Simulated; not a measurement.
AlNi

The calculation's input:

```
crystal:
  lattice:
    - [2.881, 0.0, 0.0]
    - [0.0, 2.881, 0.0]
    - [0.0, 0.0, 2.881]
  atoms:
    - { symbol: Ni, position: [0.5, 0.5, 0.5], spin: 1.0 }
    - { symbol: Al, position: [0.0, 0.0, 0.0] }
hamiltonian:
  xc: rpbe
  pseudopotentials: { kind: paw }
  dispersion: d3bj
magnetization:
  spin_polarized: true
kpoints:
  mp_grid: { grid: [9, 9, 9] }
scf:
  occupations: { method: fermi_dirac, width: 0.05 }
output:
  forces: true
  stress: true
  write_density: true
  write_potential: true
  elf: true
  volumetric_format: npy
relax:
  f_tol: 0.01
  max_steps: 40
  cell: { stress_tol: 0.05 }
```

Command:

```sh
dft run input.yaml --threads 2 --pin off --max-ram 5632MiB --backend cpu --events-out ev --progress --plain --runs-dir out
```

Below, planes, directions and counts refer to the conventional cell (a = 2.75 Å, b = 2.75 Å, c = 2.75 Å, α = 90.00°, β = 90.00°, γ = 90.00°).

The fields are those of the relaxed geometry.

Space group Pm-3m; the program warned that a starting moment wasn't kept; spin-polarised, but the moments vanished.

Level of theory: Kohn-Sham DFT of a periodic cell, RPBE with D3(BJ), built-in PAW.

Predict the valence pseudo-density and electron localisation function between the atoms.

Answer. Al–Ni (2.38 Å): ρ at the midpoint is about 0.36 e/Å³; the ELF is about 0.40 at the midpoint.

Metal or insulator at this level of theory?

Answer. It has no gap at the Fermi level in this calculation.

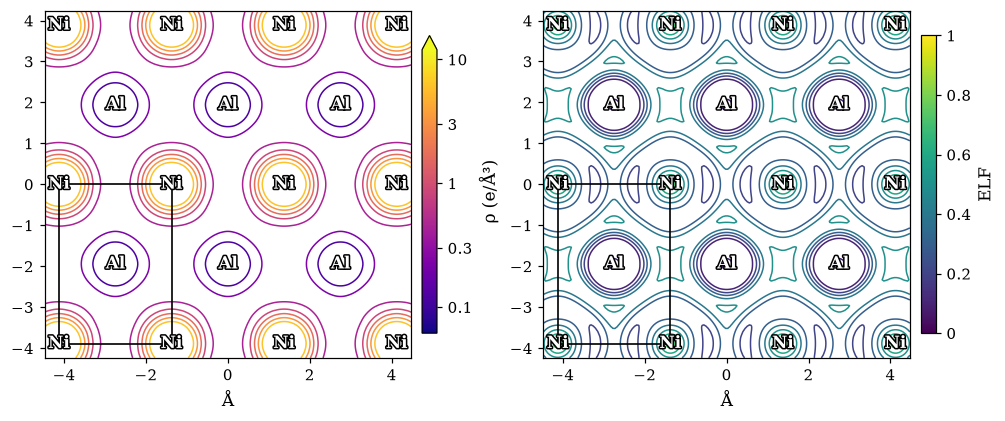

Computed valence pseudo-density and electron localisation function on the (110) plane of the conventional cell, in this order. 

Core electrons are frozen (PAW), and the valence fields are smoothed inside the atomic spheres.

Cost: the RPBE+D3(BJ) cell relaxation behind this (2 atoms in its input) took 14 s (wall time) on 2 threads of Intel Xeon at 2.5 GHz (Skylake/Cascade Lake), with a peak memory of 0.34 GiB. The host was shared with other jobs. The program was a development build.
